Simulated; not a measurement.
```
Ta O
1.0
     3.95302    0.00000    0.00000
     0.00292    0.00000  -13.42539
     0.00000    3.97365    0.00000
Ta O
4 10
Direct
  0.50000 0.85479 0.00000
  0.00000 0.35479 0.00000
  0.99993 0.64514 0.00000
  0.49993 0.14514 0.00000
  0.49991 0.85255 0.50000
  0.99991 0.35255 0.50000
  0.00001 0.64738 0.50000
  0.50001 0.14738 0.50000
  0.99997 0.81434 0.00000
  0.49997 0.31434 0.00000
  0.49995 0.68558 0.00000
  0.99995 0.18558 0.00000
  0.99996 0.49996 0.00000
  0.49996 0.99996 0.00000
```

Space group Cmmm; a structure from a database of computed crystals, not necessarily the ambient phase; changed on purpose from its base cell (equal strain along all axes, cell held, atoms relaxed: +3.0 %); computed pressure about −18 GPa in this cell.

The calculation used DFT r2SCAN, scalar-relativistic, plane waves, PAW.

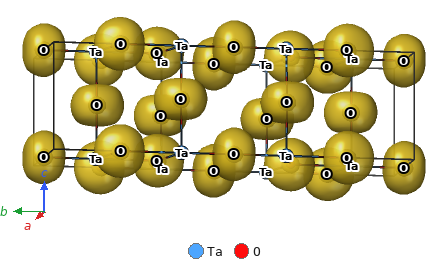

Ta$_{2}$O$_{5}$. Isosurface of the ELF at 0.65 (yellow), seen at an oblique angle. Only the valence region is drawn (cores and ρ < 0.01 e/Å³ removed). Sticks mark near contacts.

Core electrons are frozen (PAW), and the valence fields are smoothed inside the atomic spheres.

Q: Where are the electrons localised?

A: The surface consists of ten regions wrapped around O (the valence shell of each), counted in one cell of 14 atoms. Any copies at cell faces, edges or corners count once. Along the contacts the grid gives the following. Ta–O (1.95 Å): the ELF peaks at about 0.80 in the valence shell of O, 0.6 Å from its nucleus, and drops to about 0.25 between the two atoms (no localised pair shows between them). Ta–O (2.05 Å): the ELF peaks at about 0.85 in the valence shell of O, 0.6 Å from its nucleus, and drops to about 0.20 between the two atoms (no shared electron pair shows on this line).

Q: Does the calculation make it a metal, or give it a gap?

A: It is gapped, with a Kohn–Sham gap of 2.4 eV at the computed k-points, an upper bound to the gap of this method.

Cost: the r2SCAN relaxation behind this (7 atoms in its input) needed 37 s of wall time on 2 threads of virtual AMD Turin (Zen 5), with a peak memory of 0.82 GiB. Command: `dft run input.yaml --threads 2 --pin off --max-ram 5120MiB --backend cpu --events-out ev --progress --plain --runs-dir out`. The host was shared, and the program was a development build.
